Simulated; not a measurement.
# CoO: a failed or faulty run and its cure

System: CoO (2 atoms in the cell).
Method of run 1: DFT, PBEsol, plane waves, PAW, spin-polarised.

The structure derives from an entry of the Crystallography Open Database. Some settings of this run were made unusual or wrong on purpose. Text and figures count atoms from 1; the logs count them from 0 in places.

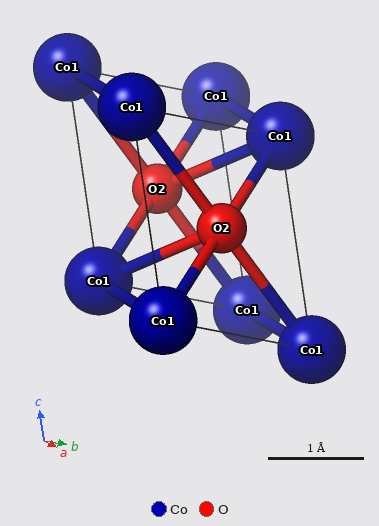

Fig. 1: The structure as given in the input (ball-and-stick view of the reduced cell, seen slightly off an axis; atoms are numbered from 1 in the order of the input). An atom can appear more than once, as a periodic image.

## Input, run 1
```yaml
crystal:
  lattice:
    - [2.3826211, -0.00129689, 0.07861292]
    - [-0.00129689, 2.3826211, 0.07861292]
    - [1.24488649, 1.24488649, 1.71789446]
  atoms:
    - { symbol: Co, position: [0.0, 0.0, 0.0], spin: 2.57 }
    - { symbol: O, position: [0.5, 0.5, 0.0], spin: 0.32 }
basis:
  ecutwfc: 420
kpoints:
  mp_grid: { grid: [12, 12, 17] }
hamiltonian:
  xc: pbesol
scf:
  occupations: { method: gaussian, width: 0.1 }
  max_iter: 50
output:
  forces: true
  eigenvalues: true
  stress: true
magnetization:
  spin_polarized: true
```

Launched with:
```bash
dft run input.yaml --threads 2 --pin off --max-ram 5120MiB --backend cpu --events-out ev --progress --plain --runs-dir out
```

Hardware: 2 threads of Arm Neoverse V2, 24 GiB of memory available, shared host.

## Output, shortened to warnings, some set-up lines, iterations and results (run 1)
```
WARN: the starting moments were not kept: the SCF closed with an absolute magnetisation of 1.7e-6 μB, where they sum to 2.89 μB in size (2 sites). That is at most 0.1 of that sum. Measured as dr2_m measures the in/out step, that magnetisation stands 7.2e-12 eV from none, at or under the dr2_threshold of 1.0e-7 eV: it is no larger than a step whose dr2_m would equal this threshold. The system may …
Basis set: ecut = 420 eV, 171 PW (Γ), exchange–correlation on 32×32×36 points (8 copies of the dense FFT grid, shifted against one another)
Symmetry: 4 space group operations
k-points: 667 of 2448
Initial density: superposition of atomic densities (chi_scale 0.1, normalization cell, long waves kept (reshape's long-wave potential 0.00 eV rms))
[...]
SCF iter   1: F=—  HF=-5624.519181 eV  |F-HF|=—  |Δ(HF+E_count)|=         —  Δρ=4.39e-1 (↑2.79e-1 ↓4.39e-1)  dr2=1.93e0  dr2_m=1.05e1  M=0.220 μB ∫|m|=0.246 μB  β_m=0.30  …
SCF iter   2: F=—  HF=-5633.482701 eV  |F-HF|=—  |Δ(HF+E_count)|=    8.96e0  Δρ=3.14e-1 (↑2.18e-1 ↓3.14e-1)  dr2=8.25e-1  dr2_m=5.80e0  M=0.143 μB ∫|m|=0.162 μB  β_m=0.65  …
SCF iter   3: F=—  HF=-5644.989545 eV  |F-HF|=—  |Δ(HF+E_count)|=    1.15e1  Δρ=5.37e-2 (↑4.99e-2 ↓5.37e-2)  dr2=5.88e-1  dr2_m=7.68e-4  M=0.007 μB ∫|m|=0.008 μB  β_m=0.56  …
SCF iter   4: F=—  HF=-5644.819280 eV  |F-HF|=—  |Δ(HF+E_count)|=   1.70e-1  Δρ=2.77e-2 (↑1.97e-2 ↓2.77e-2)  dr2=8.23e-2  dr2_m=3.27e-3  M=0.000 μB ∫|m|=0.002 μB  β_m=0.49  …
SCF iter   5: F=—  HF=-5644.817527 eV  |F-HF|=—  |Δ(HF+E_count)|=   1.75e-3  Δρ=9.87e-3 (↑9.87e-3 ↓9.33e-3)  dr2=1.41e-2  dr2_m=1.37e-4  M=0.002 μB ∫|m|=0.003 μB  β_m=0.74  …
SCF iter   6: F=—  HF=-5644.824946 eV  |F-HF|=—  |Δ(HF+E_count)|=   7.42e-3  Δρ=6.05e-3 (↑5.05e-3 ↓6.05e-3)  dr2=5.32e-3  dr2_m=3.52e-5  M=0.000 μB ∫|m|=0.000 μB  β_m=0.69  …
SCF iter   7: F=—  HF=-5644.823714 eV  |F-HF|=—  |Δ(HF+E_count)|=   1.23e-3  Δρ=1.71e-3 (↑7.51e-4 ↓1.71e-3)  dr2=3.17e-4  dr2_m=2.40e-5  M=-0.000 μB ∫|m|=0.000 μB  β_m=0.85  …
SCF iter   8: F=—  HF=-5644.823669 eV  |F-HF|=—  |Δ(HF+E_count)|=   4.52e-5  Δρ=9.57e-5 (↑6.59e-5 ↓9.57e-5)  dr2=1.55e-6  dr2_m=3.96e-8  M=-0.000 μB ∫|m|=0.000 μB  β_m=0.89  …
SCF iter   9: F=—  HF=-5644.823703 eV  |F-HF|=—  |Δ(HF+E_count)|=   3.46e-5  Δρ=1.25e-5 (↑1.13e-5 ↓1.25e-5)  dr2=2.62e-8  dr2_m=1.39e-10  M=-0.000 μB ∫|m|=0.000 μB  β_m=0.86  …
SCF iter  10: F=-5644.823703 eV  HF=-5644.823703 eV  |F-HF|=1.09e-9  |Δ(HF+E_count)|=   6.34e-9  Δρ=2.60e-6 (↑2.60e-6 ↓2.01e-6)  dr2=1.29e-9  dr2_m=1.11e-11  M=-0.000 μB …
SCF 1 converged in 10 iterations: F = -5644.823703 eV  dr2 = 1.29e-9
WARN: the starting moments were not kept: the SCF closed with an absolute magnetisation of 1.7e-6 μB, where they sum to 2.89 μB in size (2 sites). That is at most 0.1 of that sum. Measured as dr2_m measures the in/out step, that magnetisation stands 7.2e-12 eV from none, at or under the …
SCF converged after 10 iterations
Magnetization: -0.0000 μB (11.5000 up, 11.5000 down)
Absolute magnetization: 0.0000 μB (∫|ρ↑−ρ↓|, with the PAW one-centre terms)
Spin contamination: 0.0000 ħ² per cell (⟨S²⟩ above its minimum at these occupations)
Per-site moments (μB) at R_I (Å): [(-1.3358376419935883e-6, 0.6769431081706765), (4.517436580088234e-9, 0.6769431081706765)]
Free energy (F): -5644.823703 eV
Harris-Foulkes:  -5644.823703 eV  (|F-HF|=1.09e-9)
Internal energy: -5644.820626 eV  (E = F + TS)
E sigma→0 (E₀):  -5644.822165 eV
Entropy (-TS):   -0.003077 eV (-1.538 meV/atom)
Fermi energy:    34.649531 eV
--- Per-component energies (eV) ---
  E_band       = 93.908402
  E_kinetic    = 668.753036
  E_local      = -2280.904591  (includes V_loc(G=0)·N_el)
  E_nonlocal   = 540.836922
  E_hartree    = 1017.708966
  E_xc         = -238.761473
  E_vxc        = -309.142801  (∫ρ·V_xc dr)
  E_paw        = -1658.081231  (= ΣΔE_a)
  E_vpaw       = -561.053215  (= ΣTr[D̂ρ^β])
[...]
```

Diagnose this run and give a change of the input that cures it.

Answer. The input was spoiled on purpose: a lattice far too small (`crystal.lattice`). The atoms are squeezed together and the pressure is enormous. The run converged all the same; its numbers are those of the faulty input and shouldn't be used. Warnings of the run: starting moments were lost or changed.

A run of the same system that converges differs from this input as follows (lines with − go, lines with + come):
```diff
-    - [2.3826211, -0.00129689, 0.07861292]
-    - [-0.00129689, 2.3826211, 0.07861292]
-    - [1.24488649, 1.24488649, 1.71789446]
+    - [2.9782763752, -0.0016211116, 0.0982661517]
+    - [-0.0016211116, 2.9782763752, 0.0982661517]
+    - [1.5561081115, 1.5561081115, 2.1473680739]
-  max_iter: 50
+  populations: true
```

## Output, shortened to warnings, some set-up lines, iterations and results (run 2)
```
Basis set: ecut = 420 eV, 341 PW (Γ), exchange–correlation on 40×40×48 points (8 copies of the dense FFT grid, shifted against one another)
Symmetry: 4 space group operations
k-points: 667 of 2448
Initial density: superposition of atomic densities (chi_scale 0.1, normalization cell, long waves kept (reshape's long-wave potential 0.00 eV rms))
[...]
SCF iter   1: F=—  HF=-5650.953795 eV  |F-HF|=—  |Δ(HF+E_count)|=         —  Δρ=1.74e-1 (↑8.25e-2 ↓1.74e-1)  dr2=7.68e0  dr2_m=8.07e-1  M=1.882 μB ∫|m|=1.882 μB  β_m=0.30  …
SCF iter   2: F=—  HF=-5651.063891 eV  |F-HF|=—  |Δ(HF+E_count)|=   1.10e-1  Δρ=7.21e-2 (↑3.84e-2 ↓7.21e-2)  dr2=1.60e0  dr2_m=1.59e-1  M=2.091 μB ∫|m|=2.092 μB  β_m=0.40  …
SCF iter   3: F=—  HF=-5651.572667 eV  |F-HF|=—  |Δ(HF+E_count)|=   5.09e-1  Δρ=3.20e-2 (↑2.25e-2 ↓3.20e-2)  dr2=8.78e-2  dr2_m=6.48e-2  M=2.410 μB ∫|m|=2.414 μB  β_m=0.49  …
SCF iter   4: F=—  HF=-5652.033118 eV  |F-HF|=—  |Δ(HF+E_count)|=   4.60e-1  Δρ=4.70e-2 (↑1.99e-2 ↓4.70e-2)  dr2=1.54e-1  dr2_m=1.48e-1  M=2.616 μB ∫|m|=2.623 μB  β_m=0.75  …
SCF iter   5: F=—  HF=-5652.273121 eV  |F-HF|=—  |Δ(HF+E_count)|=   2.40e-1  Δρ=2.29e-2 (↑2.29e-2 ↓2.04e-2)  dr2=1.06e-1  dr2_m=4.89e-2  M=2.801 μB ∫|m|=2.813 μB  β_m=0.73  …
SCF iter   6: F=—  HF=-5652.296549 eV  |F-HF|=—  |Δ(HF+E_count)|=   2.34e-2  Δρ=1.83e-2 (↑6.56e-3 ↓1.83e-2)  dr2=2.60e-2  dr2_m=2.17e-2  M=2.776 μB ∫|m|=2.791 μB  β_m=0.76  …
SCF iter   7: F=—  HF=-5652.300051 eV  |F-HF|=—  |Δ(HF+E_count)|=   3.50e-3  Δρ=6.14e-3 (↑1.35e-3 ↓6.14e-3)  dr2=4.71e-3  dr2_m=1.47e-3  M=2.759 μB ∫|m|=2.774 μB  β_m=0.78  …
SCF iter   8: F=—  HF=-5652.299878 eV  |F-HF|=—  |Δ(HF+E_count)|=   1.73e-4  Δρ=4.07e-4 (↑4.07e-4 ↓2.83e-4)  dr2=1.35e-5  dr2_m=1.32e-5  M=2.760 μB ∫|m|=2.775 μB  β_m=0.89  …
SCF iter   9: F=—  HF=-5652.299906 eV  |F-HF|=—  |Δ(HF+E_count)|=   2.79e-5  Δρ=1.92e-4 (↑8.51e-5 ↓1.92e-4)  dr2=1.89e-6  dr2_m=2.00e-6  M=2.761 μB ∫|m|=2.776 μB  β_m=0.94  …
SCF iter  10: F=—  HF=-5652.299908 eV  |F-HF|=—  |Δ(HF+E_count)|=   2.18e-6  Δρ=2.01e-4 (↑1.22e-4 ↓2.01e-4)  dr2=1.43e-6  dr2_m=3.91e-6  M=2.762 μB ∫|m|=2.777 μB  β_m=0.94  …
SCF iter  11: F=—  HF=-5652.299908 eV  |F-HF|=—  |Δ(HF+E_count)|=   2.49e-7  Δρ=4.11e-5 (↑6.24e-6 ↓4.11e-5)  dr2=1.84e-7  dr2_m=6.09e-8  M=2.762 μB ∫|m|=2.776 μB  β_m=0.97  …
SCF iter  12: F=—  HF=-5652.299908 eV  |F-HF|=—  |Δ(HF+E_count)|=   4.08e-9  Δρ=6.01e-6 (↑5.90e-6 ↓6.01e-6)  dr2=8.89e-9  dr2_m=2.02e-10  M=2.762 μB ∫|m|=2.776 μB  β_m=0.88  …
SCF iter  13: F=-5652.299908 eV  HF=-5652.299908 eV  |F-HF|=4.38e-10  |Δ(HF+E_count)|=   3.32e-9  Δρ=3.45e-6 (↑5.64e-7 ↓3.45e-6)  dr2=7.79e-10  dr2_m=4.45e-10  M=2.761 μB …
SCF 1 converged in 13 iterations: F = -5652.299908 eV  dr2 = 7.79e-10
SCF converged after 13 iterations
Magnetization: 2.7615 μB (12.8807 up, 10.1193 down)
Absolute magnetization: 2.7764 μB (∫|ρ↑−ρ↓|, with the PAW one-centre terms)
Spin contamination: 0.0100 ħ² per cell (⟨S²⟩ above its minimum at these occupations)
Per-site moments (μB) at R_I (Å): [(2.3345387475984003, 0.8461788840173551), (0.29391807698645406, 0.8461788840173551)]
Free energy (F): -5652.299908 eV
Harris-Foulkes:  -5652.299908 eV  (|F-HF|=4.38e-10)
Internal energy: -5652.281877 eV  (E = F + TS)
E sigma→0 (E₀):  -5652.290892 eV
Entropy (-TS):   -0.018031 eV (-9.015 meV/atom)
Fermi energy:    15.063458 eV
--- Per-component energies (eV) ---
  E_band       = -281.232417
  E_kinetic    = 619.360345
  E_local      = -3336.967359  (includes V_loc(G=0)·N_el)
  E_nonlocal   = 515.713788
  E_hartree    = 1370.539870
  E_xc         = -227.018916
  E_vxc        = -293.315007  (∫ρ·V_xc dr)
  E_paw        = -1638.456744  (= ΣΔE_a)
  E_vpaw       = -527.105080  (= ΣTr[D̂ρ^β])
  E_aug_tail   = 0.002453  (compensation charges beyond the density's cutoff)
  E_ewald      = -2955.679020
  E_core_change = 0.223707  (= ΣΔE_core)
  E_smearing   = -0.018031  (= −TS)
  E_closure    = 0.000000  (closes the sum)
  Σ components = -5652.299908   (vs F -5652.299908, Δ=0.00e0)
--- Forces (eV/Å), atoms counted from 1 ---
  atom   1  Co     0.00000000    -0.00000000     0.00000000
  atom   2  O      0.00000000    -0.00000000     0.00000000
  max |Σ_I F_I| component: 1.89e-29 eV/Å
--- Stress (GPa, compression-positive) ---
       -1.555007       0.083635      -0.046826
        0.083635      -1.555007      -0.046826
       -0.046813      -0.046813       0.006413
  P = ⅓ Tr σ = -1.0345 GPa (-10.345 kbar)
--- Löwdin populations: 2 sites ---
  site symbol       q [e]    m [muB]
     0     Co     15.9524     2.3865
     1      O      6.9218     0.3804
  spilling = 0.005467 (of n_electrons = 23.000000)
```

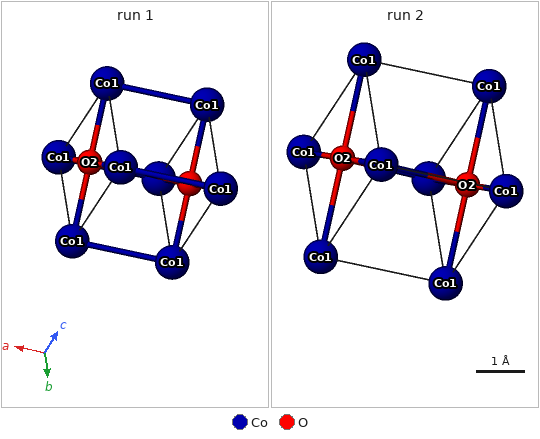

Fig. 2: The two input geometries at one scale (ball-and-stick view of the reduced cell, seen at an oblique angle). The atoms keep their places relative to the cell (all moves are under 0.005 Å). The drawn cell changes as follows: a 2.240 → 2.800 Å (+25.0 %), b = c 2.353 → 2.941 Å (+25.0 %); the volume changes by +95.3 %. Among the contacts that change: Co1–Co1 2.240 → 2.800 Å, Co1–O2 1.686 → 2.107 Å.

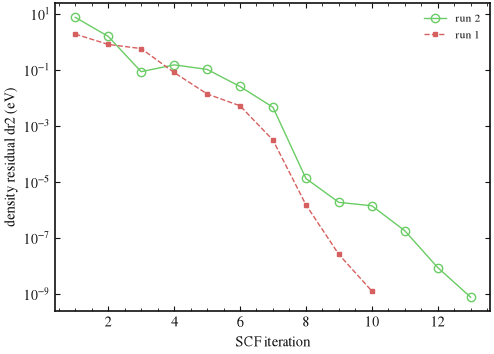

Fig. 3: Convergence of the two runs: density residual dr2 against the SCF iteration. Run 2 takes 13 iterations in all, and run 1 takes 10.

## The two runs side by side

| quantity | run 1 | run 2 |
| --- | --- | --- |
| outcome | converged | converged |
| free energy per atom (eV) | −2822.4119 | −2826.1500 |
| energy per atom, smearing taken to zero (eV) | −2822.4111 | −2826.1454 |
| gap on the mesh (eV) | 0.00 | 0.00 |
| net moment of the cell (μB) | 0.00 | 2.76 |
| absolute moment of the cell (μB) | 0.00 | 2.78 |
| pressure (GPa) | 546.31 | −1.03 |
| volume per atom (Å³) | 4.64 | 9.07 |
| largest force (eV/Å) | 0.000 | 0.000 |
| SCF iterations | 10 | 13 |
| irreducible k-points | 667 | 667 |
| plane waves at Γ | 171 | 341 |
| wall time (shared host) | 9.7 s | 22 s |

With the same functional and potentials, run 2 lies 3738.1 meV per atom lower. The net moment of the cell goes from 0.00 to 2.76 μB. The pressure goes from 546.31 to −1.03 GPa. The volume per atom goes from 4.64 to 9.07 Å³. The SCF takes 13 iterations against 10. The plane waves at Γ go from 171 to 341. On the same kind of shared host run 2 took about 2.2 times as long.
